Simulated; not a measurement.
Here is a crystal structure:

```
CELL_PARAMETERS angstrom
4.10795 0.00000 0.00000
0.00000 4.10795 0.00000
0.00000 0.00000 4.23500
ATOMIC_POSITIONS crystal
Na 0.00000 0.00000 0.00000
Na 0.50000 0.50000 0.50000
```

### Give a crystallographic description of this input.

The element is sodium. It takes space group I4/mmm (No. 139) on a body-centred tetragonal lattice. The cell holds two atoms. Na is surrounded by eight Na in a cubic arrangement at 3.59 Å. The bonds build a three-dimensional framework.

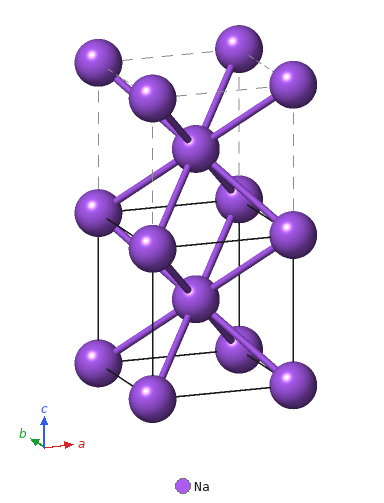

Structure drawing (ball-and-stick), viewed slightly off an axis. 1×1×2 cells are drawn; the solid outline is the conventional unit cell. Colours: sodium purple.

Its origin is a measured structure from the Crystallography Open Database. The cell was then strained or its atoms displaced on purpose. It went into a calculation with the program.

The run behind this needed 2.1 s on one thread (processor not recorded). The program was a development build.
